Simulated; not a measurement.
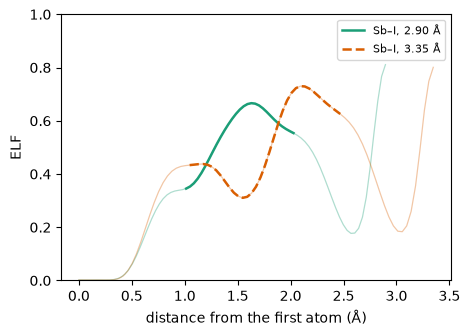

Figure. SbI3. ELF along straight lines between neighbouring atoms. Thin, pale parts lie inside the atomic spheres.

Space group R-3.

Theory: DFT, PAW plane waves, PBE.

In a PAW calculation such maps are meaningful between the atoms, not at the nuclei.

```
Sb I
1.0
     7.55381    0.00000    0.00000
    -3.77691   -6.54179    0.00000
     0.00000    0.00000  -21.10625
Sb I
6 18
Direct
  0.00000 0.00000 0.81800
  0.33333 0.66667 0.48467
  0.66667 0.33333 0.15133
  0.33333 0.66667 0.84867
  0.66667 0.33333 0.51533
  0.00000 0.00000 0.18200
  0.00200 0.66050 0.91950
  0.33533 0.32717 0.58617
  0.66867 0.99383 0.25283
  0.65850 0.99800 0.91950
  0.99183 0.66467 0.58617
  0.32517 0.33133 0.25283
  0.33950 0.34150 0.91950
  0.00617 0.67483 0.25283
  0.67283 0.00817 0.58617
  0.33133 0.00617 0.74717
  0.66467 0.67283 0.41383
  0.99800 0.33950 0.08050
  0.67483 0.66867 0.74717
  0.00817 0.33533 0.41383
  0.34150 0.00200 0.08050
  0.32717 0.99183 0.41383
  0.99383 0.32517 0.74717
  0.66050 0.65850 0.08050
```

What can be read from the curves?

Answer. Sb–I (2.90 Å): the ELF peaks at about 0.65 in the valence shell of I, 1.3 Å from its nucleus, and is about 0.60 at the midpoint.
Sb–I (3.35 Å): the ELF peaks at about 0.75 in the valence shell of I, 1.3 Å from its nucleus, and drops to about 0.30 between the two atoms.

Cost: the run behind this (8 atoms in its input) took 73 s of wall time on one thread (processor not recorded). The program was a development build.
